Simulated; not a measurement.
System: MnAlRh₂, space group P4/mmm (No. 123).

Starting cell:
```yaml
crystal:
  lattice:
    - [3.03015, 0.00000, 0.00000]
    - [0.00000, 3.03015, 0.00000]
    - [0.00000, 0.00000, 6.08595]
  atoms:
    - { symbol: Mn, position: [0.00000, 0.00000, 0.50000] }
    - { symbol: Al, position: [0.00000, 0.00000, 0.00000] }
    - { symbol: Rh, position: [0.50000, 0.50000, 0.24207] }
    - { symbol: Rh, position: [0.50000, 0.50000, 0.75793] }
```

Calculation: several magnetic starts of one crystal ranked with cell and atoms relaxed in each order, signs over the magnetic atoms (u up, d down), a propagation vector with a half doubling the cell with reversed moments; plane-wave DFT of a periodic cell. Level: PBE.

- cell charge: 0 e
- exact exchange fraction: 0
- potentials: PAW default
- wave cutoff: 420 eV
- k mesh: 14x14x8
- k shift: none
- occupation rule: Gaussian
- occupation width: 0.1 eV

The k mesh is that of the cell as given; doubled cells use half as many points along the doubled vectors; key: 1 = non-magnetic; 2 = ferromagnetic; 3 = antiferromagnetic doubled q=(0 0 1/2).

Predict the energy above the lowest of each magnetic start.

Among these starts the lowest are no. 3 and no. 2, which are equal within what the calculation resolves; no. 1 is 227 meV/atom higher.

```tsv
magnetic start	energy above the lowest (meV/atom)	largest site moment (μB)	final order
no. 1	227	0.000	non-magnetic
no. 2	1	3.620	ferromagnetic
no. 3	0	3.697	antiferromagnetic
```

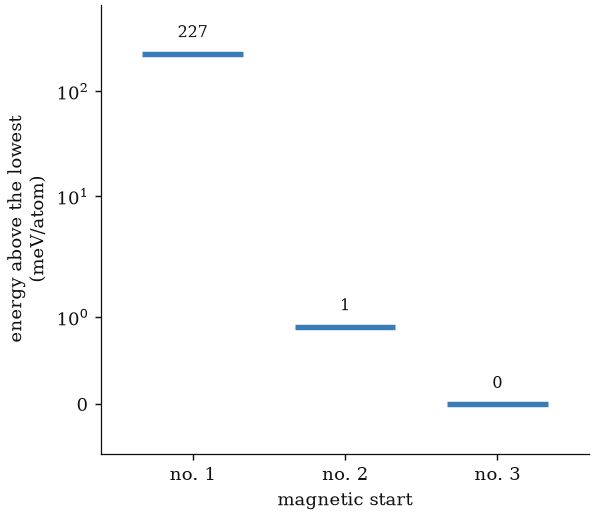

The energy axis is linear near zero and logarithmic beyond.

Cost: 3 timed runs behind this (PBE cell relaxation; inputs of 4 to 8 atoms) needed 3.6 to 7.3 min of wall time each, on one thread of Arm Neoverse V1. Launch command: `dft run input.yaml --threads 1 --pin off --max-ram 2560MiB --backend cpu --events-out ev --progress --plain --runs-dir out`. The hosts were shared, so the times are rough. The program was a development build.
